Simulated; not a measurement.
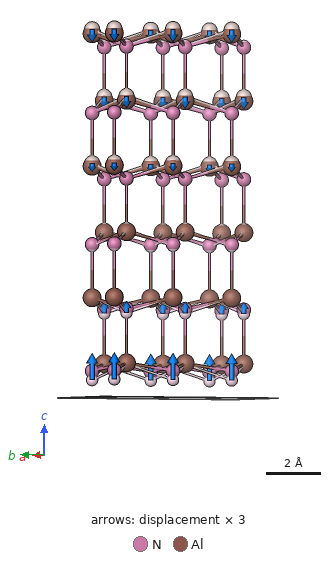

This is a relaxation of a slab of composition AlN (cut from the P6_3mc phase). The starting structure is drawn faded, the final one solid; blue arrows show the displacements, 3 times their true length.

A ball-and-stick model of the 2 × 3 repeat of the cell, outlined in the plane, without the vacuum, seen from a free direction.

Case: (0 0 1) slab, atoms relaxed. The slab is the (0 0 1) face of AlN.

All numbers below come from DFT PBE, scalar-relativistic, plane waves, PAW.

The input:
```yaml
crystal:
  lattice:
    - [3.1302395629, 0.0, 0.0]
    - [-1.5651197815, 2.7108669814, 0.0]
    - [0.0, 0.0, 28.1393661353]
  atoms:
    - { symbol: "N", position: [0.3333333333, 0.6666666667, 0.266530524] }
    - { symbol: Al, position: [0.6666666667, 0.3333333333, 0.2876545605] }
    - { symbol: "N", position: [0.6666666667, 0.3333333333, 0.3556935071] }
    - { symbol: Al, position: [0.3333333333, 0.6666666667, 0.3768175436] }
    - { symbol: "N", position: [0.3333333333, 0.6666666667, 0.4448564902] }
    - { symbol: Al, position: [0.6666666667, 0.3333333333, 0.4659805267] }
    - { symbol: "N", position: [0.6666666667, 0.3333333333, 0.5340194733] }
    - { symbol: Al, position: [0.3333333333, 0.6666666667, 0.5551435098] }
    - { symbol: "N", position: [0.3333333333, 0.6666666667, 0.6231824564] }
    - { symbol: Al, position: [0.6666666667, 0.3333333333, 0.6443064929] }
    - { symbol: "N", position: [0.6666666667, 0.3333333333, 0.7123454395] }
    - { symbol: Al, position: [0.3333333333, 0.6666666667, 0.733469476] }
basis:
  ecutwfc: 420
kpoints:
  mp_grid: { grid: [9, 9, 1] }
hamiltonian:
  xc: pbe
scf:
  occupations: { method: gaussian, width: 0.05 }
output:
  forces: true
  eigenvalues: true
relax:
  adjacent_minimum: "off"
  f_tol: 0.02
  max_steps: 60
efield:
  axis: 3
  dipole_correction: true
  ramp_width: 0.04
```

Launched with:
```bash
dft run input.yaml --threads 1 --pin off --max-ram 2560MiB --backend cpu --events-out ev --progress --plain --runs-dir out
```

Question: What happened in the run?

Answer: The atom that moves furthest relative to the layer's centre is N1 (0.34 Å along the normal (+c)). By element the largest moves are N 0.34 Å, Al 0.17 Å. The cell doesn't change. Among the contacts that change: Al2–N3 1.915 → 2.027 Å, Al10–N11 1.915 → 2.012 Å, Al4–N5 1.915 → 2.001 Å, Al6–N7 1.915 → 1.994 Å. Bond angles that change, for instance: N1–Al2–N3 108.2° → 99.1°, N1–Al2–N1 110.7° → 117.5°, Al2–N1–Al2 110.7° → 117.5°. After 5 accepted moves (8 points after the start) the energy has fallen by 0.429 eV per cell of the calculation. The largest force component goes from 2.1 to 0.014 eV/Å. The line search rejected the trial steps at points 4, 6 of the run, counted from 0. 1 step only repeated the SCF at the same geometry. The run took 55 s on 1 thread of Oxide Virtual Turin-like Processor (Zen 5) (shared host), peak memory 0.49 GiB.
